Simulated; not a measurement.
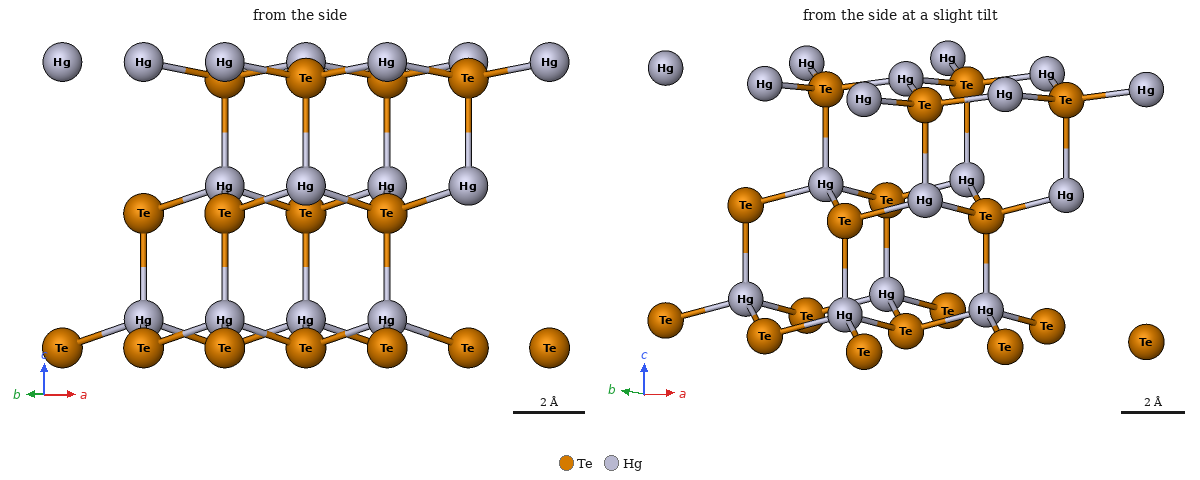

A ball-and-stick picture of a periodic slab, seen from the side and from the side at a slight tilt. The surface normal points up in side views; the vacuum is left out. 2×2 cells are drawn in the plane, with atoms at the edges repeated.

The cell holds 3 Hg, 3 Te. The slab was cut from bulk HgTe (F-43m).

Question: What is its extent along the surface normal?

Answer: About 8 Å from the lowest to the highest atom.

Question: Which (hkl) is this?

Answer: (1 1 1).

Theory: DFT PBEsol, scalar-relativistic, plane waves, PAW. Numerical settings: a kinetic-energy cutoff of 420 eV, a 9×9×1 grid in reciprocal space, Gaussian smearing of 0.1 eV, no spin polarisation.

Question: Predict the work functions of both surfaces.

Answer: 3.59 eV at the top and 5.62 eV at the bottom.

Provenance: a structure as deposited in the Crystallography Open Database, from which, or from its relaxed cell, a slab was cut. The atoms were relaxed in a fixed cell with DFT PBEsol, scalar-relativistic, plane waves, PAW.

A run of the PBEsol relaxation behind this (6 atoms in its input) took 1.7 min of wall time on one thread of Intel Xeon 6975P-C (Granite Rapids), with a peak memory of 0.73 GiB. The host was shared, and the program was a development build.
